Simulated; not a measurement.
System: F, space group C2/m, 4 atoms in the primitive cell, relaxed with r2SCAN+rVV10.

```cif
data_structure
_symmetry_space_group_name_H-M 'C2/m'
_symmetry_Int_Tables_number 12
_cell_length_a 5.1987
_cell_length_b 2.9842
_cell_length_c 7.0956
_cell_angle_alpha 90.000
_cell_angle_beta 107.095
_cell_angle_gamma 90.000
_cell_volume 105.22
loop_
_atom_site_label
_atom_site_type_symbol
_atom_site_symmetry_multiplicity
_atom_site_Wyckoff_symbol
_atom_site_fract_x
_atom_site_fract_y
_atom_site_fract_z
_atom_site_occupancy
F1 F 4 i 0.00552 0.50000 0.40266 1
F2 F 4 i 0.58497 0.50000 0.09704 1
```

Method: PBE, built-in PAW set, no spin polarisation, no spin-orbit coupling, 10×10×4 k mesh, 420 eV cutoff, Fermi-Dirac smearing of 0.02 eV.

What will the band structure and density of states look like? The path is Γ–C|C2–Y2–Γ–M2–D|D2–A–Γ|L2–Γ–V2.

The bands leave a gap. The gap along this path is 2.68 eV, from the valence-band top at Y2 to the conduction-band bottom at Γ; the smallest direct gap, at Γ, is only slightly larger at 2.74 eV. At Γ the top valence band lies only 0.05 eV lower. The top valence level at Y2 is a single band, not degenerate (spin aside). The top valence band spans 0.4 eV and the lowest conduction band 0.8 eV. The direct gaps are 3.60 eV at M2, 3.80 eV at V2 and 2.74 eV at Γ.

LDA, GGA and most meta-GGA functionals understate gaps. The cell is at 5 GPa in this functional. The cell comes from a database of computed structures, and whether it is the stable form of this composition wasn't checked.

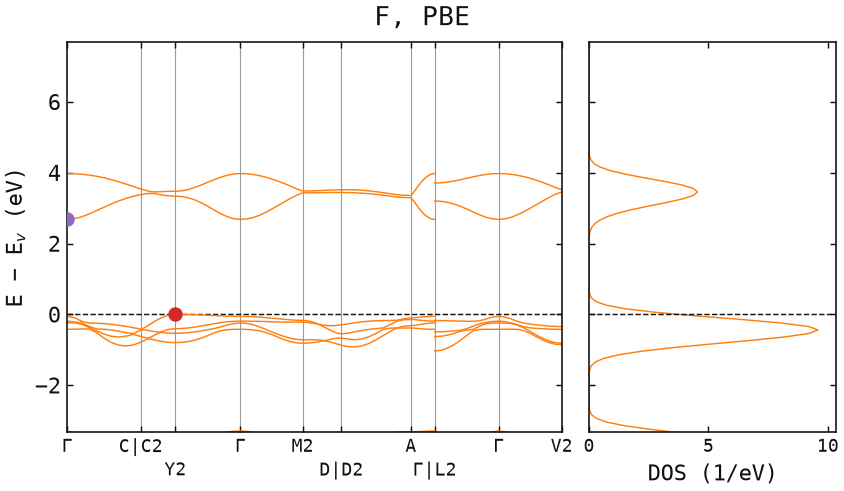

Band structure and density of states. Energies are counted from the top of the valence band. The DOS curve is built from the levels of the k mesh with Gaussians 0.55 eV wide, which also blur the band edges; ripples of that width can come from the mesh.

Cost: the PBE band structure behind this (4 atoms in its input) took 4.1 s of wall time on 2 threads of Arm Neoverse V1, with a peak memory of 0.35 GiB. Command: `dft run input.yaml --threads 2 --pin off --max-ram 2211MiB --backend cpu --events-out ev --progress --plain --runs-dir out`. The host was shared, and the program was a development build.
